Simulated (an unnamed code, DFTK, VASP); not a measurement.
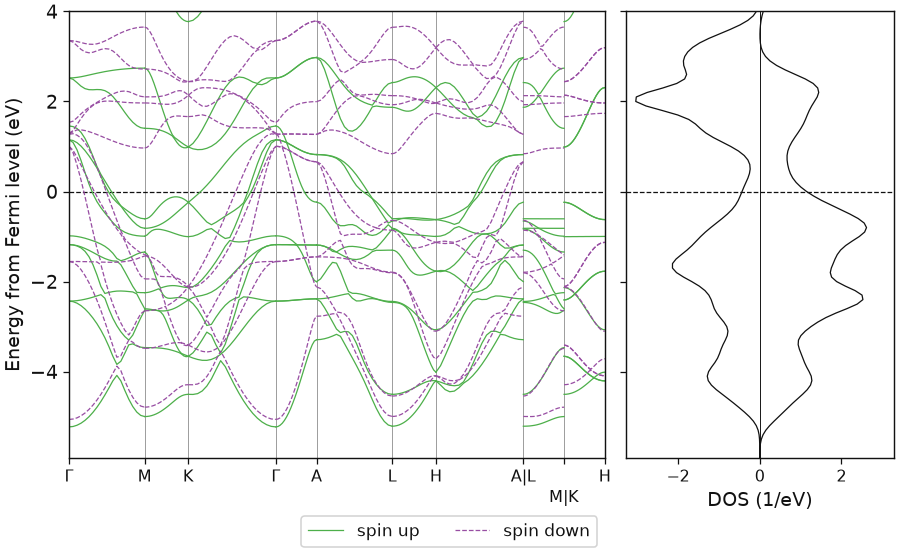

Band structure and density of states. Energies are counted from the Fermi level. Spin-down states are drawn negative. The DOS curve is built from the levels of the k mesh with Gaussians 0.55 eV wide, which also blur the band edges; ripples of that width can come from the mesh.

Question: Which system does the plot belong to?
A. CdI2-type CrTe$_{2}$, space group P-3m1, 3 atoms in the cell (a = 3.810 Å, c = 6.130 Å (hexagonal axes)); PBE
B. bcc Ta, space group Im-3m, 1 atom in the primitive cell (cubic a = 3.303 Å); RPBE
C. diamond-type Si, space group Fd-3m, 2 atoms in the primitive cell (cubic a = 5.444 Å); PBE

Answer: A. A metal: 3 spin-up and 3 spin-down bands cross the Fermi level along this path. At H the nearest levels lie 0.62 eV below and 1.74 eV above the Fermi level. A hexagonal (primitive) lattice: the path Γ–M–K–Γ–A–L–H–A|L–M|K–H runs through the special points of its Brillouin zone. The two spin channels differ: the cell has a net moment of 2.5 μB, with spin up in the majority.

Level of theory: PBE, VASP PAW PBE potentials, release 64 (Cr_pv, Te), collinear spin, ferromagnetic start, no spin-orbit coupling, 12×12×8 k mesh, 520 eV cutoff, Fermi-Dirac smearing of 0.05 eV; code VASP 6.6.1.

The run ends ferromagnetic, with 2.45 μB a cell. A cell with one magnetic atom can't hold antiferromagnetic order, which such compounds often take. Spin-orbit coupling is left out, which matters for Te. The cell was built by a generator and isn't the measured one.

Time and hardware:

- VASP: 5.1 min of wall time on 1 core of an Intel Xeon 6975P-C (Granite Rapids), started by `mpirun -np 1 vasp_std > vasp.out`.

The time is that of one run on a host shared with other jobs, which can slow it.
